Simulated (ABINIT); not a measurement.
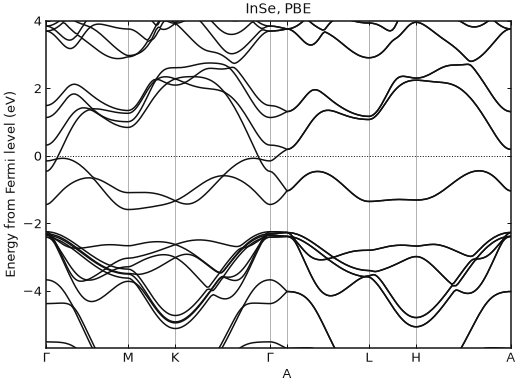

Band structure. Energies are counted from the Fermi level. The path runs straight from each named point to the next.

Question: Which Bravais lattice do the labels of the path belong to?

Answer: A hexagonal (primitive) lattice: the path Γ–M–K–Γ–A–L–H–A runs through the special points of its Brillouin zone.

The material is InSe, space group P6_3/mmc (No. 194), 8 atoms in the cell; a = 4.050 Å, c = 16.930 Å (hexagonal axes).

ABINIT 10.8.3 (patched build); PBE, JTH PAW PBE v2.0, no spin polarisation, no spin-orbit coupling, 8×8×2 k mesh, 599 eV cutoff, Fermi-Dirac smearing of 0.05 eV.

Question: Does this material conduct, going by its bands?

Answer: A metal: 1 band crosses the Fermi level along this path.

Forces of over 1 eV/Å show positions far from the minimum, so gaps and moduli don't describe the material at rest. Spin-orbit coupling is left out, which matters for In and Se. The bands overlap only a little at an even electron count, and semilocal functionals can close small gaps, so the real material need not be a metal. The cell is at 8 GPa in this functional.

Cost: the PBE band structure behind this (8 atoms in its input) took 14 min of wall time on 4 MPI ranks of Arm Neoverse V2. The command was `mpirun --bind-to none -np 4 abinit run.abi > log 2>&1`. The host was shared with other jobs, which can slow a run.
